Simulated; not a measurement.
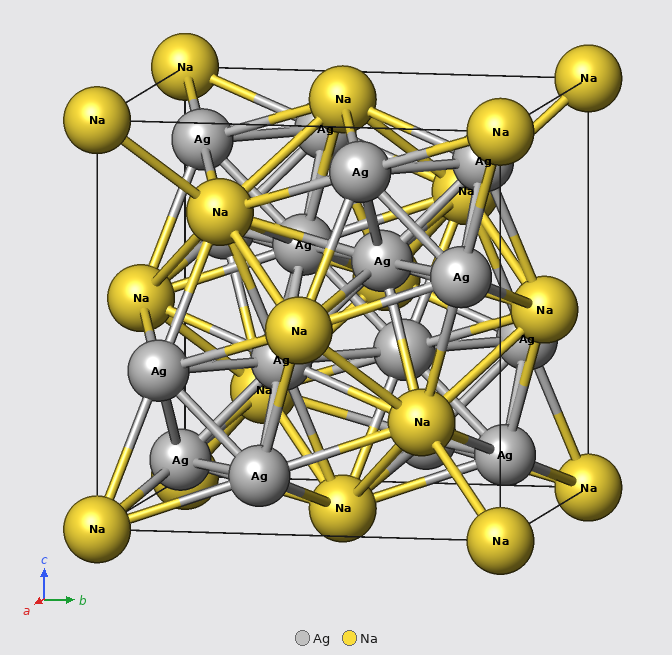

The structure above is drawn in ball-and-stick style and viewed slightly off an axis. The conventional unit cell is drawn as a box.

The composition is NaAg₂.

Structure type?

Answer. Cubic Laves phase (C15, MgCu₂ type).

What is Ag bonded to?

Answer. Each Ag has six Ag and six Na.

What extended units do the bonds make?

Answer. The bonds build a three-dimensional framework.

Provenance: a structure as deposited in the Crystallography Open Database, scaled to 99.2 % of the listed volume; not relaxed. The program was used for an electronic-structure calculation on it.

Run time: the run behind this (6 atoms in its input) took 37 s of wall time on one thread (processor not recorded). The program was a development build.
